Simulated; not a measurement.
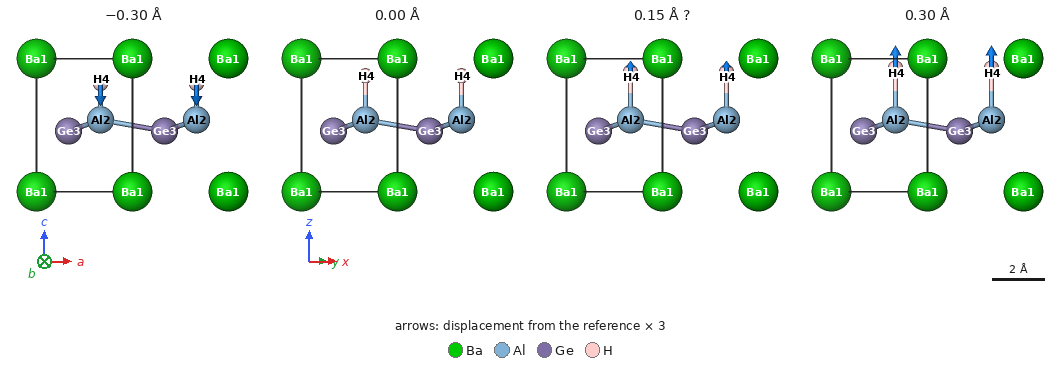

A scan of crystalline BaAlGeH (P3m1): the whole H sublattice is shifted rigidly, along Cartesian [0 0 1], all else fixed. The picture is a ball-and-stick view of the cell of the calculation, repeated 2 × 2 × 1 with one cell outlined, seen along the b axis. Blue arrows: displacements from the reference.

Theory: DFT r2SCAN, scalar-relativistic, plane waves, PAW. Set-up: plane-wave cutoff 500 eV; k-point mesh 6 × 6 × 6; occupations gaussian; smearing width 0.05 eV; no spin polarisation. Energies (free energies at the smearing named) are counted from the cell as listed in its source, which wasn't relaxed.

```tsv
displacement (Å)	ΔE (meV/cell)
−0.3000	453
−0.2250	220
−0.1500	83
−0.0750	16
0.0000	0
0.0750	18
0.1500	?
0.2250	116
0.2625	147
0.3000	180
```

Fill in the missing row.

Answer. A straight line between the two neighbours gives 67 meV/cell. A cubic through the four nearest rows (0.0000, 0.0750, 0.2250, 0.2625) gives, with Lagrange weights, (−0.1429)(0) + (0.6000)(18) + (1.0000)(116) + (−0.4571)(147) = 60 meV/cell. The calculation gives 60 meV/cell, so the cubic is right to the digits shown and the straight line 7 meV/cell too high, as the curve bends upwards here.

The whole profile:

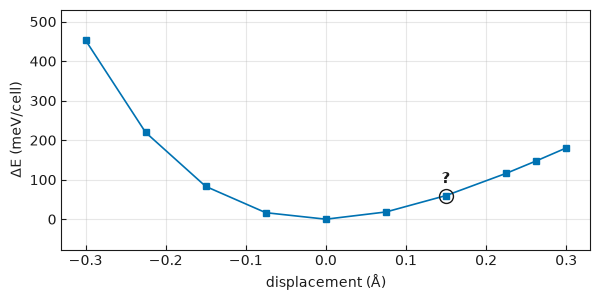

Cost: 10 of the runs behind this (r2SCAN single point; inputs of 4 atoms) needed 14 to 18 s of wall time each (median 15 s), on one thread of Arm Neoverse V1. Launch command: `dft run input.yaml --threads 1 --pin off --max-ram 2560MiB --backend cpu --events-out ev --progress --plain --runs-dir out`. The hosts were shared, so the times are rough. The program was a development build.
